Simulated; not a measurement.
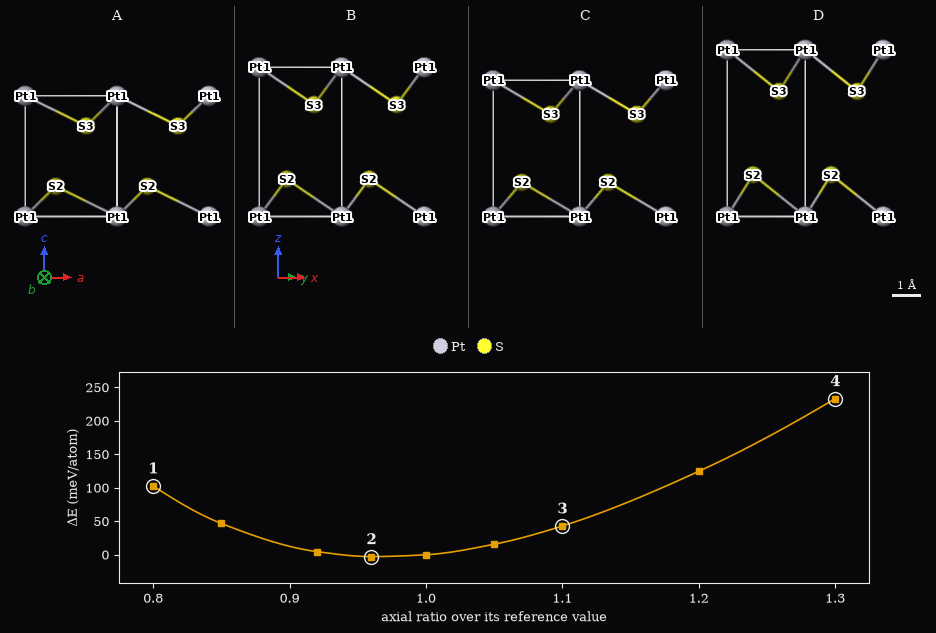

Crystalline PtS2 (P-3m1): the ratio of the cell's length along z to its lengths across, counted as 1 for the reference, is changed at fixed volume (a c/a path), with the atoms kept at their fractional coordinates. x, y and z are the Cartesian axes of the input. The frames are shuffled; the numbered points of the plot belong to them. Style: ball-and-stick. Shown: the cell of the calculation, repeated 2 × 1 × 1 with one cell outlined, along the b axis.

All numbers below come from DFT PBEsol, scalar-relativistic, plane waves, PAW. Settings: plane-wave cutoff 420 eV; k-point mesh 12 × 12 × 8; occupations gaussian; smearing width 0.05 eV; no spin polarisation. Energies (free energies at the smearing named) are counted from the cell as listed in its source, which wasn't relaxed.

Question: Match the frames to the points.

Answer: Point 1 is frame A (the relative ratio 0.80, 102.9 meV/atom); 2 is frame C (the relative ratio 0.96, −2.8 meV/atom); 3 is frame B (the relative ratio 1.10, 43.0 meV/atom); 4 is frame D (the relative ratio 1.30, 233.3 meV/atom). The lowest computed point lies at the relative ratio 0.96 (−2.8 meV/atom). At the ends of the scan the energy is 102.9 meV/atom (0.80) and 233.3 meV/atom (1.30). The unrelaxed reference is under a pressure of −2.8 GPa. The distortion keeps the space group P-3m1. At the relative ratio 1.30 the cell of the drawing goes a 3.543 → 3.246 Å, b 3.543 → 3.246 Å, c 5.039 → 6.002 Å. The band gap on the mesh, 0.48 eV in the reference, closes at 0.80, 0.85.

Limits of the set-up: without a dispersion correction the spacing of layers or molecules that only dispersion holds together is unreliable.

Timing: 9 of the runs behind this (PBEsol single point; inputs of 3 atoms) took 6.7 to 10 s of wall time each (median 7.4 s), on one thread of Arm Neoverse V1. Launch command: `dft run input.yaml --threads 1 --pin off --max-ram 2560MiB --backend cpu --events-out ev --progress --plain --runs-dir out`. The hosts were shared with other jobs. The program was a development build.
